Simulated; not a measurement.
## A series of single points on TaN

System: TaN (P6/mmm, 6 atoms in the cell).
Method: DFT, LDA, all-electron LAPW, scalar-relativistic, no spin polarisation.

The 8 runs differ only in the geometry, by an even scaling of the cell at fixed fractional positions. The structure derives from an entry of the Crystallography Open Database.

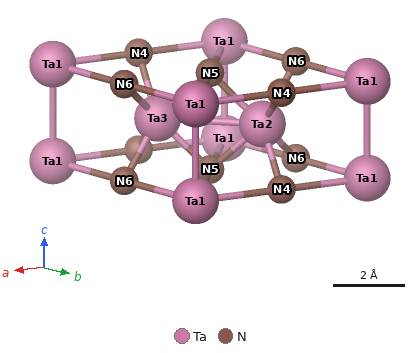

Figure 1. The structure of run 5 (ball-and-stick view of the cell of the calculation, seen at an oblique angle; atoms are numbered from 1 in the order of the input).

### Input of run 5
```yaml
crystal:
  lattice:
    - [5.2022252935, 0.0, 0.0]
    - [-2.6011126468, 4.5052592604, 0.0]
    - [0.0, 0.0, 2.9176612005]
  atoms:
    - { symbol: Ta, position: [0.0, 0.0, 0.0] }
    - { symbol: Ta, position: [0.3333333333, 0.6666666667, 0.5] }
    - { symbol: Ta, position: [0.6666666667, 0.3333333333, 0.5] }
    - { symbol: "N", position: [0.5, 0.0, 0.0] }
    - { symbol: "N", position: [0.5, 0.5, 0.0] }
    - { symbol: "N", position: [0.0, 0.5, 0.0] }
kpoints:
  mp_grid: { grid: [5, 5, 8] }
  band_path:
    path:
      - [0.0, 0.0, 0.0]
      - [0.5, 0.0, 0.0]
      - [0.3333333333, 0.3333333333, 0.0]
      - [0.0, 0.0, 0.0]
      - [0.0, 0.0, 0.5]
      - [0.5, 0.0, 0.5]
      - [0.3333333333, 0.3333333333, 0.5]
      - [0.0, 0.0, 0.5]
      - [0.5, 0.0, 0.5]
    npoints: 5
scf:
  occupations: { method: fermi_dirac, width: 0.03 }
hamiltonian:
  xc: lda
  pseudopotentials: { kind: all_electron, lapw: { basis_error: 0.0005 } }
output:
  forces: true
  stress: true
  eigenvalues: true
```

Command:
```bash
dft run input.yaml --threads 2 --pin off --max-ram 8192MiB --backend cpu --events-out ev --progress --plain --runs-dir out
```

Run 7 differs from it as follows:
```diff
-    - [5.2022252935, 0.0, 0.0]
-    - [-2.6011126468, 4.5052592604, 0.0]
-    - [0.0, 0.0, 2.9176612005]
+    - [5.2532307548, 0.0, 0.0]
+    - [-2.6266153774, 4.5494312856, 0.0]
+    - [0.0, 0.0, 2.9462675463]
```

### Results, with one run withheld

| run | volume per atom (Å³) | free energy per atom, from the lowest run given (meV) | pressure (GPa) |
| --- | --- | --- | --- |
| 1 | 10.607 | 26.59 | 17.47 |
| 2 | 10.833 | 7.86 | 9.26 |
| 3 | 11.059 | 0.11 | 1.88 |
| 4 | 11.171 | 0.00 | −1.53 |
| 5 | 11.397 | 6.67 | −7.83 |
| 6 | 11.510 | 13.22 | −10.73 |
| 7 | 11.736 | ? | ? |
| 8 | 11.961 | 58.32 | −20.92 |

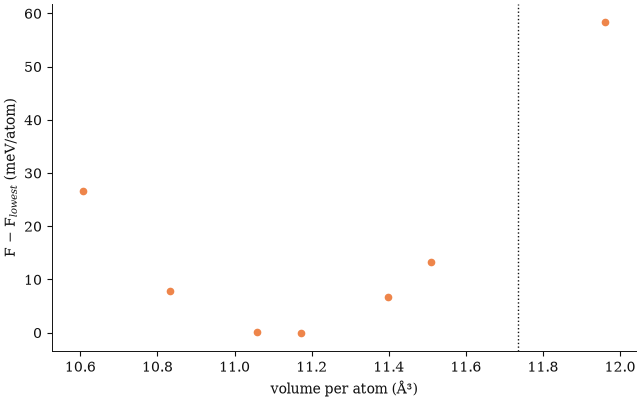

Figure 2. Free energy per atom of the runs given; the dotted line marks run 7.

Estimate the energy of run 7 from the others.

A cubic polynomial in V^(−2/3) (the Birch–Murnaghan form), fitted to the 7 runs given, misses them by under 0.01 meV per atom. With x = V^(−2/3) − 0.19968 Å⁻², it reads F = 0.46452 − 1352.1 x + 6.4781e+05 x² + 3.1437e+05 x³ (meV per atom). At run 7 it gives 32.23 meV per atom, and the run itself gives 32.19. The slope of the fit gives a pressure −dF/dV of −16.12 GPa there, and the run prints −16.10 GPa. The fit has its minimum at 11.120 Å³ per atom, where V d²F/dV² gives 335 GPa. Cell shape and fractional positions are held, so this is the stiffness under even scaling; the relaxed bulk modulus wasn't computed.

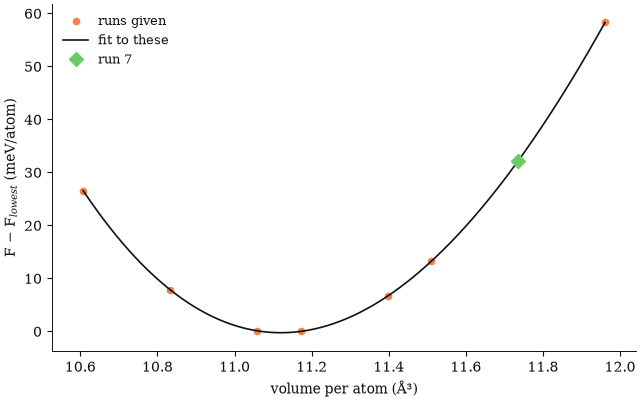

Figure 3. The fit and the withheld run.

### Output, shortened to warnings, some set-up lines, iterations and results (run 7)
```
Basis set: ecut = 424.41256800482523 eV, 1347 PW (Γ), exchange–correlation at level 2
Symmetry: 24 space group operations
k-points: 25 of 200
Initial density: superposition of atomic densities (chi_scale 0.1, normalization cell, long waves kept (reshape's long-wave potential 0.03 eV rms))
[...]
SCF iter   1: F=—  HF=-1277411.231754 eV  |F-HF|=—  |Δ(HF+E_count)|=         —  Δρ=1.42e-1  dr2=1.82e1  ethr=1.17e-2  ⟨swp⟩=2.0  Hψ=14437  notcnv=0
SCF iter   2: F=—  HF=-1277405.220612 eV  |F-HF|=—  |Δ(HF+E_count)|=    6.01e0  Δρ=3.38e-2  dr2=7.45e-1  ethr=4.78e-4  ⟨swp⟩=2.0  Hψ=11844  notcnv=0
SCF iter   3: F=—  HF=-1277404.694733 eV  |F-HF|=—  |Δ(HF+E_count)|=   5.26e-1  Δρ=3.20e-2  dr2=9.06e-1  ethr=4.78e-4  ⟨swp⟩=3.0  Hψ=7574  notcnv=0
SCF iter   4: F=—  HF=-1277404.542814 eV  |F-HF|=—  |Δ(HF+E_count)|=         —  Δρ=9.79e-3  dr2=9.13e-2  ethr=4.78e-4  ⟨swp⟩=2.0  Hψ=6942  notcnv=0
SCF iter   5: F=—  HF=-1277404.470150 eV  |F-HF|=—  |Δ(HF+E_count)|=   7.27e-2  Δρ=4.28e-3  dr2=1.16e-2  ethr=5.85e-5  ⟨swp⟩=2.0  Hψ=7416  notcnv=0
SCF iter   6: F=—  HF=-1277404.470040 eV  |F-HF|=—  |Δ(HF+E_count)|=   1.10e-4  Δρ=1.86e-3  dr2=3.22e-3  ethr=7.46e-6  ⟨swp⟩=2.0  Hψ=7038  notcnv=0
SCF iter   7: F=—  HF=-1277404.467355 eV  |F-HF|=—  |Δ(HF+E_count)|=   2.69e-3  Δρ=1.24e-3  dr2=1.70e-3  ethr=2.06e-6  ⟨swp⟩=2.0  Hψ=7030  notcnv=0
SCF iter   8: F=—  HF=-1277404.466960 eV  |F-HF|=—  |Δ(HF+E_count)|=   3.95e-4  Δρ=7.03e-4  dr2=4.62e-4  ethr=1.09e-6  ⟨swp⟩=2.0  Hψ=7030  notcnv=0
SCF iter   9: F=—  HF=-1277404.466928 eV  |F-HF|=—  |Δ(HF+E_count)|=   3.18e-5  Δρ=6.07e-4  dr2=3.73e-4  ethr=2.96e-7  ⟨swp⟩=2.1  Hψ=7035  notcnv=0
SCF iter  10: F=—  HF=-1277404.466831 eV  |F-HF|=—  |Δ(HF+E_count)|=   9.72e-5  Δρ=1.63e-4  dr2=2.95e-5  ethr=2.39e-7  ⟨swp⟩=2.0  Hψ=7030  notcnv=0
SCF iter  11: F=—  HF=-1277404.466824 eV  |F-HF|=—  |Δ(HF+E_count)|=   6.20e-6  Δρ=5.46e-5  dr2=3.28e-6  ethr=1.89e-8  ⟨swp⟩=2.0  Hψ=7030  notcnv=0
SCF iter  12: F=—  HF=-1277404.466824 eV  |F-HF|=—  |Δ(HF+E_count)|=   8.89e-7  Δρ=1.08e-5  dr2=1.03e-7  ethr=2.10e-9  ⟨swp⟩=2.1  Hψ=7032  notcnv=0
SCF iter  13: F=-1277404.466823 eV  HF=-1277404.466823 eV  |F-HF|=1.82e-8  |Δ(HF+E_count)|=   4.03e-8  Δρ=3.23e-6  dr2=1.15e-8  ethr=6.63e-11  ⟨swp⟩=2.5  Hψ=7044  notcnv=0
SCF 1 converged in 13 iterations: F = -1277404.466823 eV  dr2 = 1.15e-8
NSCF: frozen V_eff on 41 k-points
SCF converged after 13 iterations
Free energy (F): -1277404.466823 eV
Harris-Foulkes:  -1277404.466823 eV  (|F-HF|=1.82e-8)
Internal energy: -1277404.463104 eV  (E = F + TS)
E sigma→0 (E₀):  -1277404.464964 eV
Entropy (-TS):   -0.003720 eV (-0.620 meV/atom)
Fermi energy:    23.238032 eV
--- Per-component energies (eV) ---
  E_band       = -17624.486396
  E_kinetic    = 1424997.313901
  E_xc         = -25646.927345
  E_electrostatic = -2676754.849659  (all electrons and nuclei)
  E_smearing   = -0.003720  (= −TS)
  E_closure    = 0.000000  (closes the sum)
  E_atoms      = -1277339.245726  (free atoms, spherical and without spin; not in F)
  Σ components = -1277404.466823   (vs F -1277404.466823, Δ=0.00e0)
  Basis errors (estimates in eV, not in F): energy 2.0e-4 per atom: plane waves 1.8e-4 (1.0e-4 summed), levels above the bands 1.0e-146, relativity 1.3e-8, radial functions 1.9e-5, core shells 1.1e-10; eigenvalues (radial functions only) 1.5e-6; not estimated: angular momenta, meshes, grids; target …
--- Forces (eV/Å), atoms counted from 1 ---
  atom   1  Ta     0.00000000     0.00000000     0.00000000
  atom   2  Ta     0.00000000    -0.00000000     0.00000000
  atom   3  Ta     0.00000000     0.00000000     0.00000000
  atom   4  N      0.00000000    -0.00000000     0.00000000
  atom   5  N     -0.00000000     0.00000000     0.00000000
  atom   6  N      0.00000000     0.00000000     0.00000000
  max |Σ_I F_I| component: 7.89e-31 eV/Å
--- Stress (GPa, compression-positive) ---
      -13.850310       0.000000       0.000000
       -0.000000     -13.850310       0.000000
        0.000000       0.000000     -20.590756
  P = ⅓ Tr σ = -16.0971 GPa (-160.971 kbar)
```

Notes: Spin–orbit coupling is left out, which matters for Ta.

Time and hardware: 8 timed runs behind this (inputs of 6 atoms) needed 41 to 44 s of wall time each (median 42 s), on 2 threads of Intel Xeon 6975P-C (Granite Rapids). The hosts were shared with other jobs. The program was a development build.
